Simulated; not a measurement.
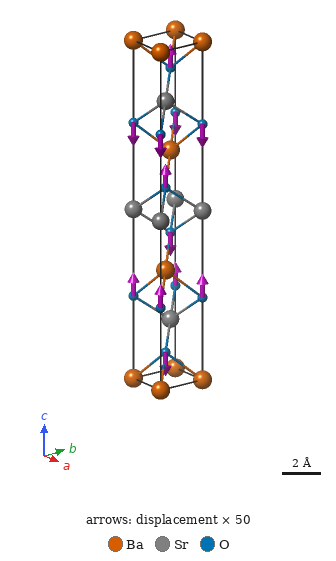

A relaxation of solid BaSrO$_{2}$ (set up in R-3m). The starting structure is drawn; purple arrows show the displacements (the part carried along by the change of the cell is left out), 50 times their true length.

Style: ball-and-stick. Shown: the conventional cell (3 times the calculation's cell), slightly off an axis. Lengths and directions refer to the drawn axes.

Level of theory: DFT PBEsol, scalar-relativistic, plane waves, PAW. (plane-wave cutoff 420 eV; k-point mesh 9 × 9 × 9; occupations gaussian; smearing width 0.02 eV; no spin polarisation; cell and atoms relaxed; force threshold 0.01 eV/Å; at most 50 steps)

> What happened in the run?

After 3 accepted moves (6 points after the start) the energy has fallen by 21.9 meV per cell of the calculation. The largest force component goes from 0.22 to 0.0002 eV/Å. Pressure: 2.49 GPa at the start and 0.00 GPa at the end. The line search rejected the trial step at point 1 of the run. The SCF was repeated twice at an unchanged geometry on a basis and grid sized afresh for the cell, which shifted the energy by 5.1 meV per cell of the calculation at most. The largest moves relative to the cell, 0.026 Å, are those of O atoms. Ba and Sr stay in place. The drawn cell changes as follows: a = b 3.705 → 3.744 Å (+1.1 %), c 18.315 → 18.457 Å (+0.8 %); the volume changes by +2.9 %. Some distances before and after: O–Sr 2.561 → 2.601 Å, Ba–O 2.698 → 2.708 Å. The space group stays R-3m (No. 166). The run took 5.3 s on 8 threads of Intel(R) Xeon(R) 6975P-C (Granite Rapids) (shared host), peak memory 0.58 GiB.
